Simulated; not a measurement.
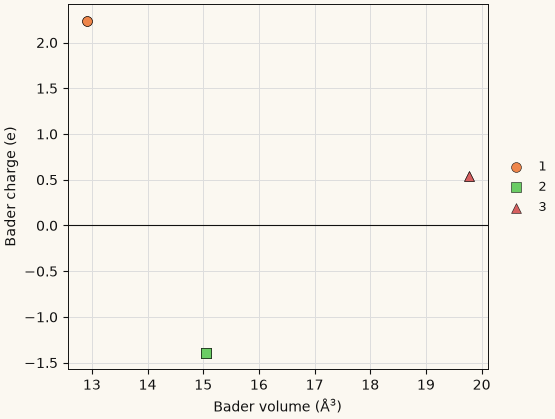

Bader charges of the atoms (positive: electrons lost), against the volumes of their basins.

System: YCuO$_{2}$, space group P6_3/mmc (No. 194), 8 atoms in the cell.

Method: DFT with r2SCAN, PAW plane waves, spin-polarised, 8×8×2 k mesh, 500 eV cutoff.

Which number is which element?

Answer. 1 is Y; 2 is O; 3 is Cu. The Bader charges are Y +2.24 e, Cu +0.54 e and O −1.39 e.

The run started without moments.

The run behind this (8 atoms in its input) took 4.2 min of wall time on one thread (processor not recorded). The program was a development build.
